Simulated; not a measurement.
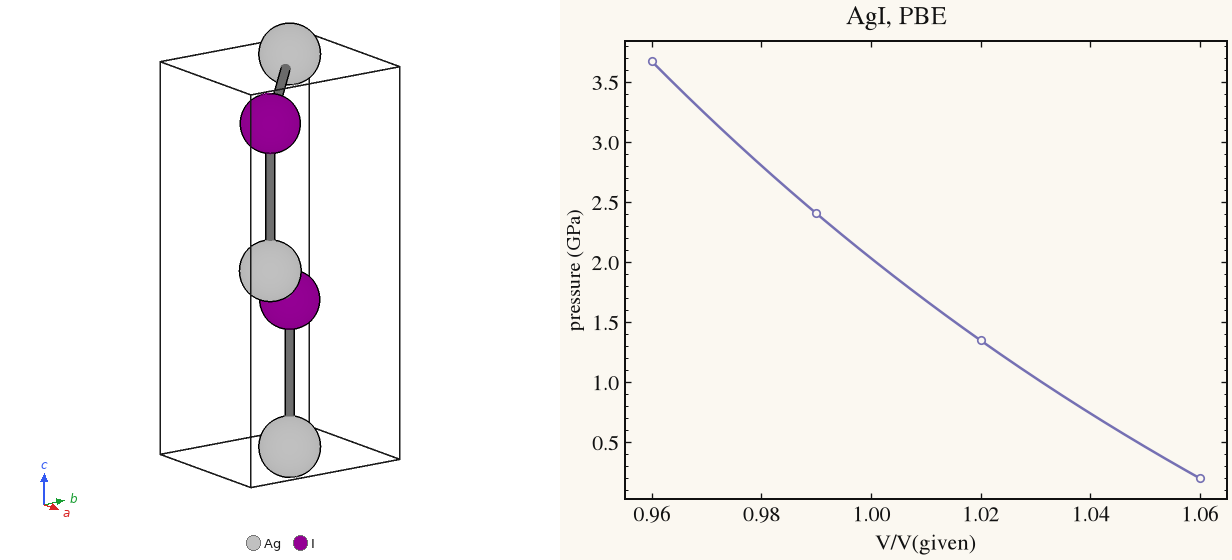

Plotted: pressure against V/V(given) for AgI, space group P6_3mc (No. 186). The conventional cell is drawn beside the plot.

The given structure:
```yaml
crystal:
  lattice:
    - [4.58000, 0.00000, 0.00000]
    - [-2.29000, 3.96640, 0.00000]
    - [0.00000, 0.00000, 7.51000]
  atoms:
    - { symbol: Ag, position: [0.33333, 0.66667, 0.00000] }
    - { symbol: Ag, position: [0.66667, 0.33333, 0.50000] }
    - { symbol: I, position: [0.33333, 0.66667, 0.37500] }
    - { symbol: I, position: [0.66667, 0.33333, 0.87500] }
```

Calculation: periodic Kohn-Sham DFT of a crystal at fixed atoms, scaled to the stated factor times the given cell; pressure positive in compression. Level: PBE.

method all-electron PAW; relativity scalar; k mesh 8×8×4; occupations Fermi–Dirac; smearing width 0.01 eV; nucleus Gaussian.

V(given) is 34.11 Å³/atom.

From this curve and the settings, what does the calculation give for the largest field gradient Vzz at the same points?

The largest field gradient Vzz falls from 0.440 1e21 V/m² at V/V(given) 0.96 to 0.337 1e21 V/m² at 1.06.

```json
{"V/V(given)": "0.96", "largest field gradient Vzz (1e21 V/m²)": "0.440"}
{"V/V(given)": "0.99", "largest field gradient Vzz (1e21 V/m²)": "0.407"}
{"V/V(given)": "1.02", "largest field gradient Vzz (1e21 V/m²)": "0.376"}
{"V/V(given)": "1.06", "largest field gradient Vzz (1e21 V/m²)": "0.337"}
```

Limits of the calculation: field gradient without spin-orbit coupling on heavy atoms; no spin-orbit coupling on heavy atoms; the volumes run don't bracket the minimum of the energy, so any equilibrium value is extrapolated; the atomic fractions, and in a volume scan the shape, are frozen while scaling, which makes layered, chain and framework solids too stiff.

Run times: 4 timed runs behind this (inputs of 4 atoms) took 10 to 11 s of wall time each, on one thread of Intel Xeon 6975P-C (Granite Rapids). Launch command: `dft run input.yaml --threads 1 --pin off --max-ram 4096MiB --backend cpu --events-out ev --progress --plain --runs-dir out`. The hosts were shared, so the times are rough. The program was a development build.
